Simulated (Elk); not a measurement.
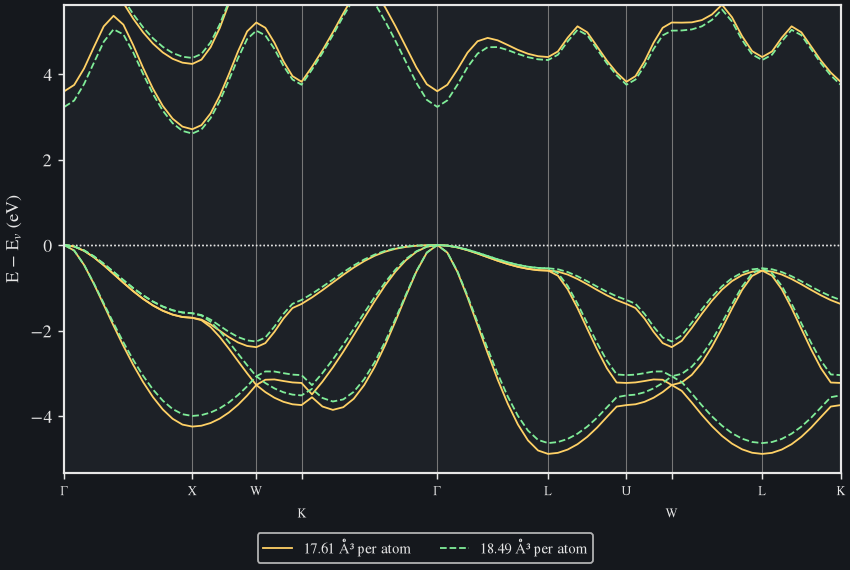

Band structures of rocksalt MgS, space group Fm-3m (No. 225), 2 atoms in the primitive cell, in two conditions, on a common k axis. Each is counted from its own valence-band top. Method: PBEsol, all-electron APW+lo, no spin polarisation, no spin-orbit coupling (Elk 11.2.3 (patched build)).

**What does the change do to the gap?**

At 17.61 Å³ per atom the gap along the path is 2.71 eV, indirect; at 18.49 Å³ per atom the gap along the path is 2.61 eV, indirect. The change is −0.10 eV from the first to the second.

LDA, GGA and most meta-GGA functionals understate gaps.

Time and hardware: of two timed runs behind this (PBEsol band structure), the shorter took 8.9 s of wall time and the longer 12 s, on 2 to 4 threads of Arm Neoverse V1 or Intel Xeon Platinum 8259CL (Skylake/Cascade Lake). Shared hosts.
